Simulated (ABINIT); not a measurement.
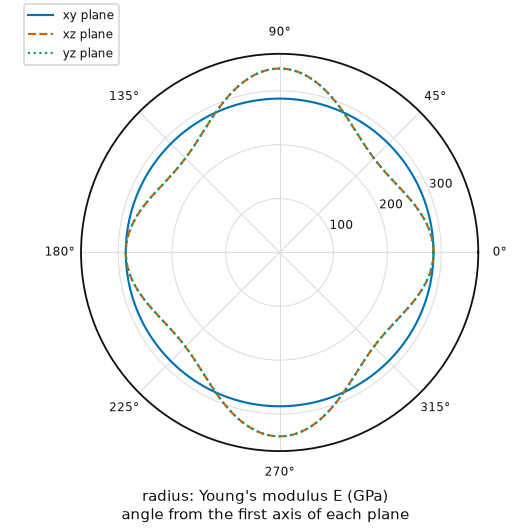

The figure shows the Young's modulus as a function of direction in the xy, xz and yz planes.

Computed with ABINIT 10.8.3: plane-wave DFT, no spin polarisation; elastic constants in Voigt order on the axes of the given cell. Level: PBEsol.

For which of these solids was it computed?
A. GaN, P6_3mc (No. 186), 11.4 Å³/atom
B. GaP, F-43m (No. 216), 20.1 Å³/atom
C. InP, F-43m (No. 216), 25.4 Å³/atom

Answer. A, GaN: E along x, y, z: 286, 286, 342 GPa. The others give: GaP, E along x, y, z: 96.8, 96.8, 96.8 GPa; InP, E along x, y, z: 57, 57, 57 GPa.

Time and hardware: 3 timed runs behind this (PBEsol elastic-constant) took 3.9 to 54 min of wall time each, on 1 to 4 threads or MPI ranks of various AMD EPYC and Arm Neoverse processors. Shared hosts.
